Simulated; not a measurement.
AlAgS2 (space group P3m1, No. 156): a calculation's input that goes back to an entry of the Crystallography Open Database (an earlier step may have relaxed or displaced it).

```cif
data_structure
_symmetry_space_group_name_H-M 'P 1'
_symmetry_Int_Tables_number 1
_cell_length_a 3.5000
_cell_length_b 3.5000
_cell_length_c 6.8400
_cell_angle_alpha 90.000
_cell_angle_beta 90.000
_cell_angle_gamma 120.000
_cell_volume 72.56
loop_
_atom_site_label
_atom_site_type_symbol
_atom_site_fract_x
_atom_site_fract_y
_atom_site_fract_z
_atom_site_occupancy
Al1 Al 0.00000 0.00000 0.00000 1
Ag1 Ag 0.33333 0.66667 0.54500 1
S1 S 0.33333 0.66667 0.18600 1
S2 S 0.66667 0.33333 0.81400 1
```

Bonds are taken as Ag–S below 3.1 Å and Al–S below 2.7 Å; no other contact counts. The graph is simplified in the usual way: terminal and isolated atoms are pruned, two-connected atoms become edges.

Derive the underlying net.

The result is a binodal (4,6)-connected, three-periodic net: Ag and S(1b) are 4-connected nodes; Al and S(1c) are 6-connected nodes, in the ratio 1:1. It is a single net, without interpenetration.

| node | links | point symbol | coordination sequence |
| --- | --- | --- | --- |
| Ag and S(1b) | 4 | 4³·6³ | 4 15 31 53 79 |
| Al and S(1c) | 6 | 4⁹·6⁶ | 6 15 30 53 84 |

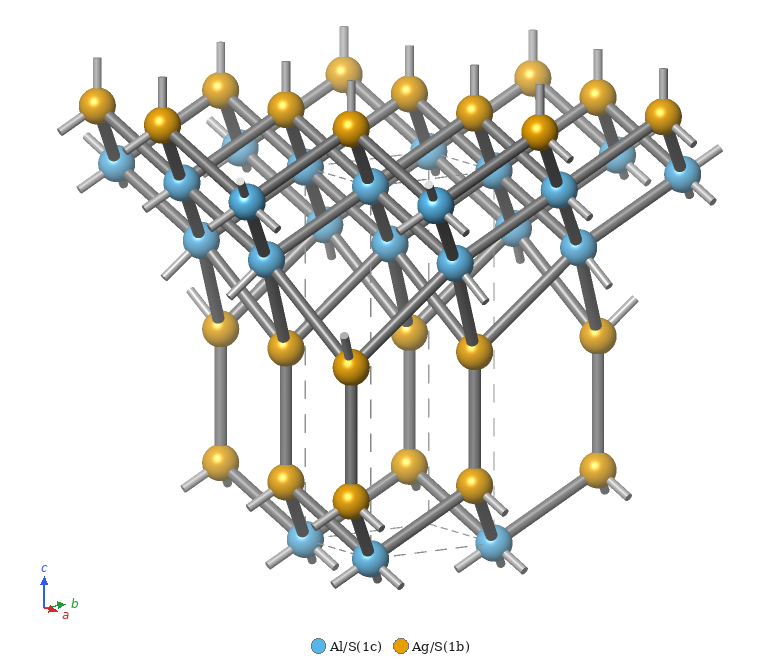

Nodes are coloured by topological kind. Edges to nodes outside the piece are drawn as stubs.

Timing: the LDA single point behind this (4 atoms in its input) took 9.6 s of wall time on one thread (processor not recorded). The program was a development build.
